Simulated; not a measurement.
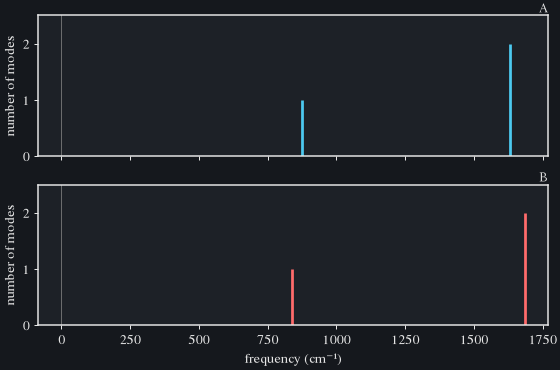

The figure compares two calculations of the zone-centre optical phonon frequencies (the three acoustic modes are left out). The first is for C, space group R-3m (No. 166).

Starting cell:
```yaml
crystal:
  lattice:
    - [1.20573, 0.69613, 2.71647]
    - [-1.20573, 0.69613, 2.71647]
    - [0.00000, -1.39225, 2.71647]
  atoms:
    - { symbol: C, position: [0.16599, 0.16599, 0.16599] }
    - { symbol: C, position: [0.83401, 0.83401, 0.83401] }
```

Method: harmonic phonon frequencies at the zone centre with atoms at rest in the given cell, without the long-range term of polar modes, the three translations left out, imaginary frequencies are negative; plane waves with PAW datasets, Γ-centred k mesh. Level: LDA, no spin polarisation.

```
      setting            value
  wave cutoff           420 eV
       k mesh         12×12×12
  occupations            fixed
     pressure           22 GPa
phonon method  linear response
```

In the second, the cell is expanded by 14.0 % in volume, to 7.80 Å³/atom, with shape and atoms relaxed (pressure 5 GPa against 22).

Which of A and B is the second calculation, and what did the change do?

Answer. A. The highest mode falls from 1684.9 to 1631.2 cm⁻¹ (−3.2 %) and the lowest optical mode rises from 839.6 to 874.1 cm⁻¹ (+4.1 %). The shift of the highest mode amounts to a Grüneisen parameter of 0.25.

For 6.84 Å³/atom, limits of the calculation: a crossing between the sampled k points may be missed; response not fully shown to be converged on the k mesh; gap may have closed between mesh points.

For 7.80 Å³/atom, limits of the calculation: a crossing between the sampled k points may be missed; response not fully shown to be converged on the k mesh.

Of two timed runs behind this (LDA phonon), the shorter took 3.7 min of wall time and the longer 3.9 min, on one thread of Intel Xeon at 2.5 GHz (Skylake/Cascade Lake). Launch command: `dft run input.yaml --threads 1 --pin off --max-ram 3072MiB --backend cpu --events-out ev --progress --plain --runs-dir out`. The hosts were shared, so the times are rough. The program was a development build.
